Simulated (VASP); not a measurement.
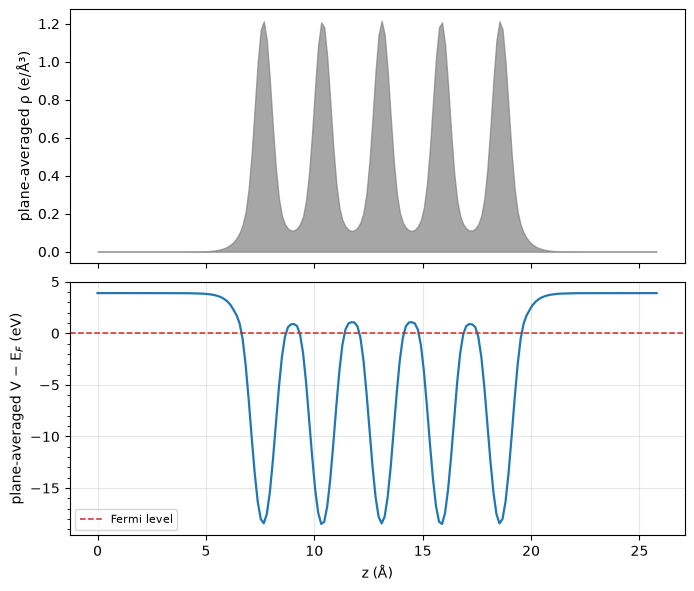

In (slab). Plane average of the electrostatic potential energy of an electron and of the valence electron density across the slab.

All numbers below come from Kohn-Sham DFT of a periodic cell, PBE, VASP PAW PBE potentials, recommended in VASP 6.6.1.

The density is the valence pseudo-density of a PAW calculation; it isn't the true density close to the nuclei.

> How far above the Fermi level of the calculation is the vacuum level?

3.9 eV.

> How thick is the slab, and how wide the vacuum?

The outermost nuclei are 10.9 Å apart, in 5 atomic planes; the rest of the cell's height, 15.0 Å, is vacuum.

Cost: the VASP run behind this took 2.2 min on one MPI rank of Intel Xeon 6975P-C (Granite Rapids). Launch command: `mpirun -np 1 vasp_std > vasp.out`. The host was shared, so the time is rough.
